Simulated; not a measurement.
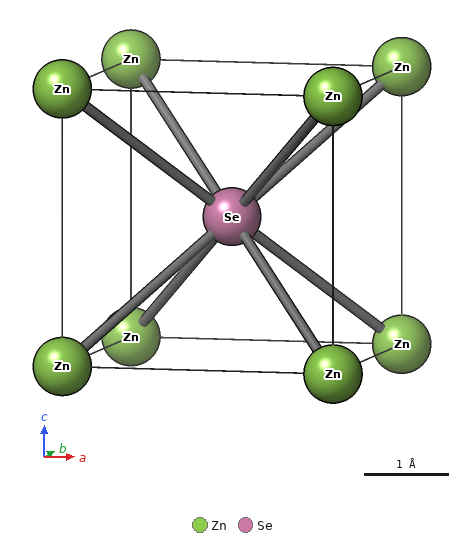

Figure 1. The input geometry (ball-and-stick view of the cell of the calculation, seen slightly off an axis). Near neighbours in the crystal (not all of them lie inside the picture): Zn has 8 Se at 2.88 Å; Se has 8 Zn at 2.88 Å.

Run report: ZnSe, single-point calculation

The run: single-point calculation of ZnSe (2 atoms in the cell). Method and program: DFT, HSE06, dispersion rvv10, plane waves, PAW.

The structure was built on a prototype by a generator. The geometry comes from this level: r2SCAN. It belongs to a series of runs on one base structure; here: hamiltonian.dispersion = rvv10.

Input file
```yaml
crystal:
  lattice:
    - [3.3251530459, 0.0, 0.0]
    - [0.0, 3.3251530459, 0.0]
    - [0.0, 0.0, 3.3251530459]
  atoms:
    - { symbol: Zn, position: [0.0, 0.0, 0.0] }
    - { symbol: Se, position: [0.5, 0.5, 0.5] }
kpoints:
  mp_grid: { grid: [4, 4, 4] }
hamiltonian:
  xc: hse06
  dispersion: rvv10
scf:
  occupations: { method: fermi_dirac, width: 0.02 }
  n_extra_bands: 4
output:
  forces: true
  stress: true
  eigenvalues: true
```

Run on 4 CPU threads, shared host.

Run as:
```bash
dft run input.yaml --threads 4 --pin off --max-ram 3686MiB --backend cpu --events-out ev --progress --plain --runs-dir out
```

Output
```
Error: inconsistent input (hamiltonian.dispersion, hamiltonian.xc): `dispersion: rvv10` has no transferable b for PBE exchange — Sabatini et al. (2013) fitted b=6.3 to rPW86, and the PBE refits of Peng & Perdew (2017) are task-dependent (b=6.6 S22 / b=10.0 layered). Use `xc: {exchange: rpw86, correlation: pbe}` for the original rVV10 or `xc: r2scan` for the r²SCAN+rVV10 pairing
```

What the run reported

- outcome: refused by the program
- space group (tolerance 0.01 Å): Pm-3m (221)

What went wrong

Settings noted for this run: hamiltonian.dispersion = rvv10. The program refused the input: “inconsistent input (hamiltonian.dispersion, hamiltonian.xc): `dispersion: rvv10` has no transferable b for PBE exchange — Sabatini et al. (2013) fitted b=6.3 to rPW86, and the PBE refits of Peng & Perdew (2017) are task-dependent (b=6.6 S22 / b=10.0 layered) …”

Run time: the run behind this (2 atoms in its input) lasted 0.02 s of wall time on 4 threads (processor not recorded). The program was a development build.
